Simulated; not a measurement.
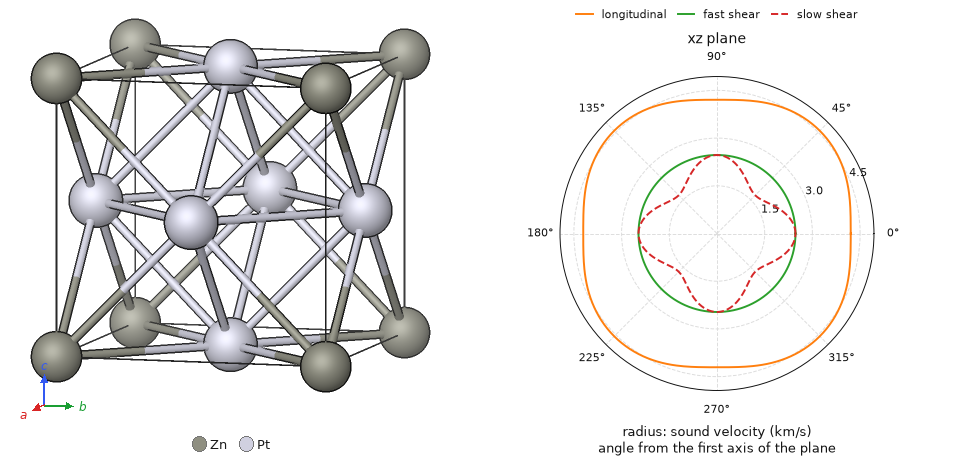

The picture above shows the sound velocities against the direction of travel in the xz plane, from the elastic constants and the density for ZnPt₃, space group Pm-3m (No. 221). The cell is drawn beside the plot.

Structure:
```
CELL_PARAMETERS angstrom
3.84915 0.00000 0.00000
0.00000 3.84915 0.00000
0.00000 0.00000 3.84915
ATOMIC_POSITIONS crystal
Zn 0.00000 0.00000 0.00000
Pt 0.00000 0.50000 0.50000
Pt 0.50000 0.00000 0.50000
Pt 0.50000 0.50000 0.00000
```

How it was computed, with an electronic-structure code: elastic stress-strain coefficients at zero temperature from small strains of the given cell, Voigt order xx yy zz yz xz xy, Cartesian axes of the cell vectors; plane waves with PAW datasets, Γ-centred k mesh. Level: LDA, no spin polarisation.

- wave cutoff: 420 eV
- k mesh: 12×12×12
- occupations: Fermi–Dirac
- smearing width: 0.15 eV
- ions: relaxed
- strain amplitude: 0.005

How fast does sound travel along the Cartesian axes?

Answer. Along x the longitudinal wave runs at 4.21 km/s and the transverse ones at 2.47 and 2.47 km/s, the same along y and z; along x + y they run at 4.57, 2.47 and 1.70 km/s (density 18.9 g/cm³).

Keep in mind: metal sensitive to the k mesh.

The LDA elastic-constant run behind this (4 atoms in its input) took 2.3 min on one thread of Arm Neoverse V2, with a peak memory of 0.76 GiB. Command: `dft run input.yaml --threads 1 --pin off --max-ram 3072MiB --backend cpu --events-out ev --progress --plain --runs-dir out`. The host was shared with other jobs. The program was a development build.
